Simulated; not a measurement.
Start from this file.

```
CELL_PARAMETERS angstrom
2.87235 0.00000 0.00000
0.00000 2.87235 0.00000
0.00000 0.00000 3.60367
ATOMIC_POSITIONS crystal
Ti 0.00000 0.00000 0.00000
Pd 0.50000 0.50000 0.50000
```

Work out the structure from the coordinates.

The compound is TiPd. Its lattice is primitive tetragonal, its space group P4/mmm (No. 123). Prototype: CuAu (L1₀) type. With Z = 1, the cell contains 1 Ti, 1 Pd. About every Ti there are eight Pd and four Ti in a cuboctahedral arrangement (2.72 Å to Pd, 2.87 Å to Ti). Each Pd has eight Ti and four Pd in a cuboctahedral arrangement (2.72 Å to Ti, 2.87 Å to Pd). The bonds build a three-dimensional framework.

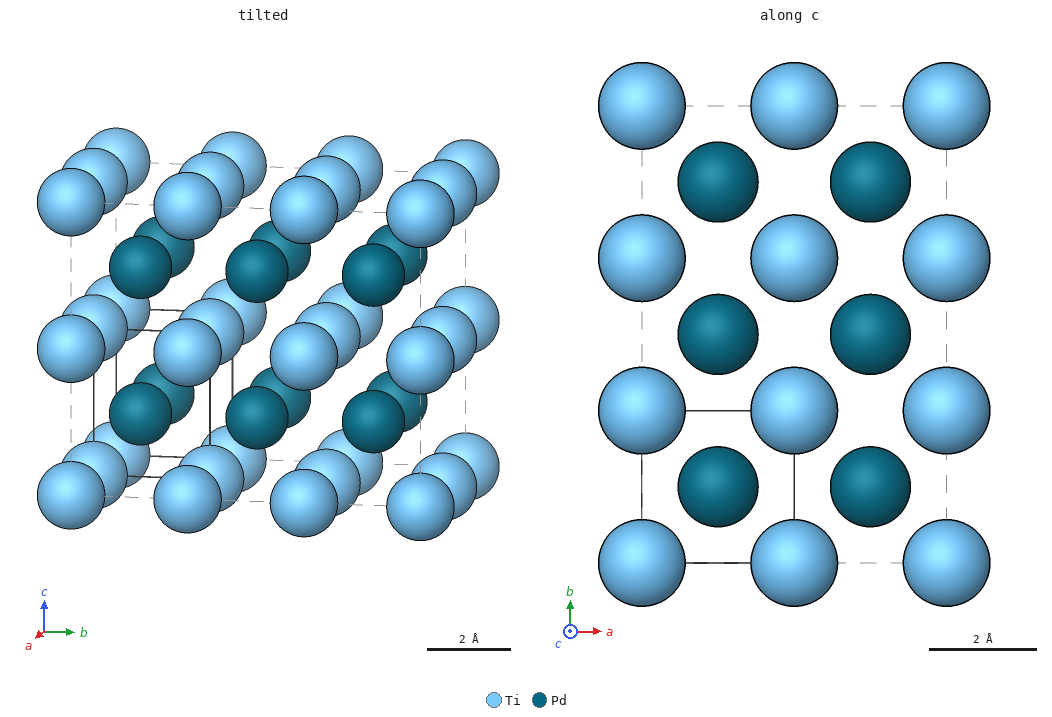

The structure above is drawn in spheres-only style and viewed slightly off an axis and along the c axis. Shown are 2×3×2 repeats of the conventional unit cell, one of them outlined in solid lines.

The structure was taken from a structure listed in the Materials Project. It was relaxed with the program, DFT PBEsol, scalar-relativistic, plane waves, PAW under a constraint or pressure on the cell, so some stress remains.

The PBEsol cell relaxation behind this (2 atoms in its input) took 39 s of wall time on one thread (processor not recorded). The program was a development build.
